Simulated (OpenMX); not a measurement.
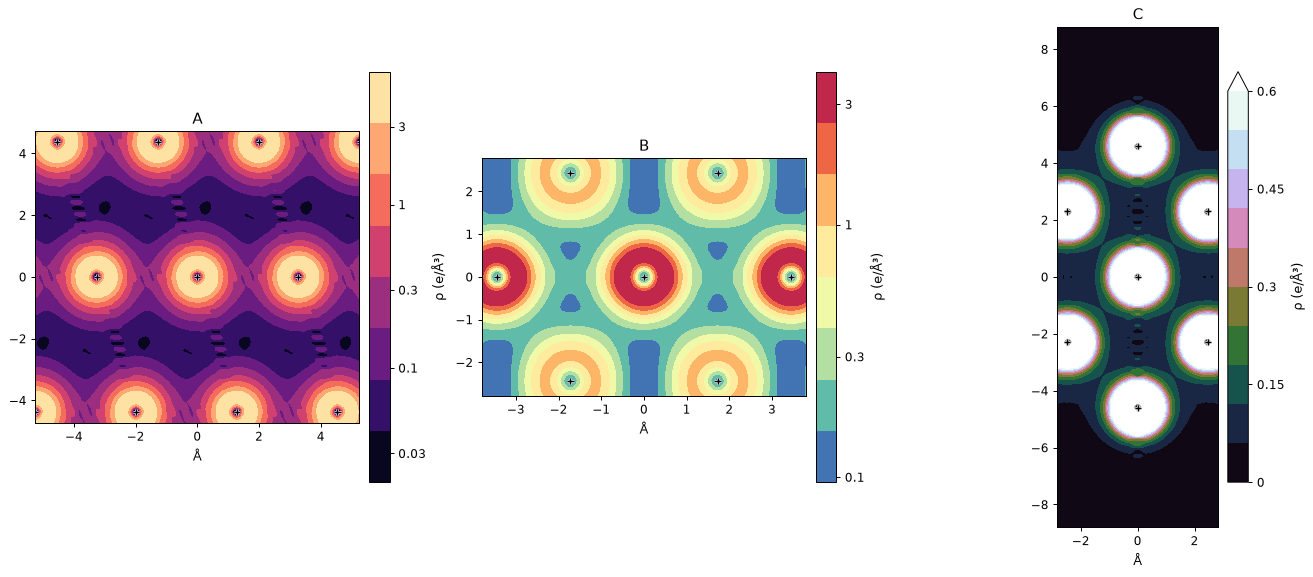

The valence pseudo-density of 3 systems, each on a plane through atoms (crosses mark nuclei in the plane).

All numbers below come from Kohn-Sham DFT of a periodic cell, PBE, OpenMX 2013 PBE set (OpenMX 3.8.5).

System 1: WS, the (101) plane of the conventional cell. Space group Pm-3m; a cell that goes back to a database of computed crystals (as listed there, or changed since), not necessarily the ambient phase; a generated structure, not necessarily the stable one; computed pressure about −35 GPa in this cell.

```cif
data_structure
_symmetry_space_group_name_H-M 'P 1'
_symmetry_Int_Tables_number 1
_cell_length_a 3.4448
_cell_length_b 3.4448
_cell_length_c 3.4448
_cell_angle_alpha 90.000
_cell_angle_beta 90.000
_cell_angle_gamma 90.000
_cell_volume 40.88
loop_
_atom_site_label
_atom_site_type_symbol
_atom_site_fract_x
_atom_site_fract_y
_atom_site_fract_z
_atom_site_occupancy
W1 W 0.50000 0.50000 0.50000 1
S1 S 0.00000 0.00000 0.00000 1
```

System 2: Bi, the (110) plane of the conventional cell. Space group C2/m; a cell that goes back to a database of computed crystals (as listed there, or changed since), not necessarily the ambient phase; computed pressure about 6 GPa in this cell.

```yaml
crystal:
  lattice:
    - [6.78594, 0.00000, 0.00000]
    - [0.00000, 6.09342, 0.00000]
    - [-1.22569, 0.00000, 3.02820]
  atoms:
    - { symbol: Bi, position: [0.25306, 0.50000, 0.85738] }
    - { symbol: Bi, position: [0.75306, 0.00000, 0.85738] }
    - { symbol: Bi, position: [0.24694, 0.00000, 0.14262] }
    - { symbol: Bi, position: [0.74694, 0.50000, 0.14262] }
```

System 3: In (slab), the (11̄0) plane of the calculation cell, a cut from vacuum to vacuum. 

```
In
1.0
     3.37774    0.00000    0.00000
     0.24623    3.36876    0.00000
     0.00000    0.00000   24.19889
In
5
Direct
  0.50000 0.50000 0.30993
  0.00000 0.00000 0.40497
  0.50000 0.50000 0.50000
  0.00000 0.00000 0.59503
  0.50000 0.50000 0.69007
```

Q: Match each panel to its system.

A: Panel A is system 2, Bi: the plane holds Bi. Bi–Bi (3.27 Å): ρ is about 0.27 e/Å³ halfway. Panel B is system 1, WS: the plane holds W and S. W–S (2.98 Å): ρ at the midpoint is about 0.21 e/Å³. Panel C is system 3, In: the plane holds In. In–In (3.38 Å): ρ at the midpoint is about 0.12 e/Å³.

Wall times: PBE band structure (2 atoms), 63 s; PBE single point (2 runs, 2 to 5 atoms), 3.2 to 4.1 min each. They ran on one thread of various AMD EPYC, Arm Neoverse and Intel Xeon processors. Launch command of the longest: `openmx Bi.dat -nt 1 > Bi.std`. The times give a sense of scale, and aren't a controlled comparison. The hosts were shared with other jobs.
